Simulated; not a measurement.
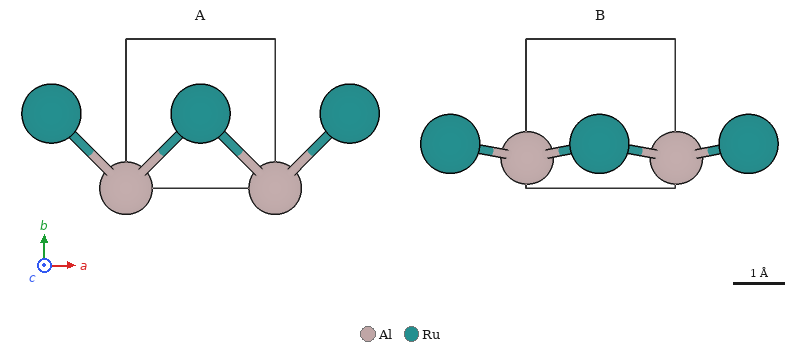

Two geometries of a crystal of AlRu (set up in Pm), drawn at one scale. One is the start of a relaxation, the other its converged end. Style: ball-and-stick. Shown: the cell of the calculation, along the c axis.

Computed with an electronic-structure code, DFT LDA, scalar-relativistic, plane waves, PAW. Set-up: plane-wave cutoff 420 eV; k-point mesh 12 × 12 × 12; occupations gaussian; smearing width 0.15 eV; no spin polarisation; atoms relaxed in a fixed cell; force threshold 0.01 eV/Å; at most 80 steps.

Which of the two is the end point?

Answer. Structure A is the relaxed one. The energy falls by 2105 meV per atom in 4 accepted moves (5 points after the start). Largest force component: 3.3 eV/Å at the start, 0.0065 eV/Å at the end. 1 step only repeated the SCF at the same geometry. The largest moves, 0.60 Å, are those of Al and Ru atoms. By element the largest moves are Al 0.60 Å, Ru 0.60 Å. The cell doesn't change. Some distances before and after: Al–Ru 3.415 → 2.558 Å, Al–Ru 3.375 → 2.557 Å, Al–Ru 2.075 → 2.558 Å, Al–Ru 2.140 → 2.559 Å. New near contacts form: Al–Ru (3.37 → 2.56 Å), Al–Ru (3.41 → 2.56 Å), Al–Ru (3.42 → 2.56 Å). Among the angles between lasting bonds that change: Ru–Al–Ru 164.7° → 109.5°, Al–Ru–Al 164.7° → 109.5°, Ru–Al–Ru 90.8° → 70.5°. The space group (tolerance 0.01 Å) goes from Pm (No. 6) to Pm-3m (No. 221). The run took 83 s on 2 threads of Intel(R) Xeon(R) Platinum 8259CL CPU @ 2.50GHz (Skylake/Cascade Lake), with other jobs on the host, peak memory 0.74 GiB.
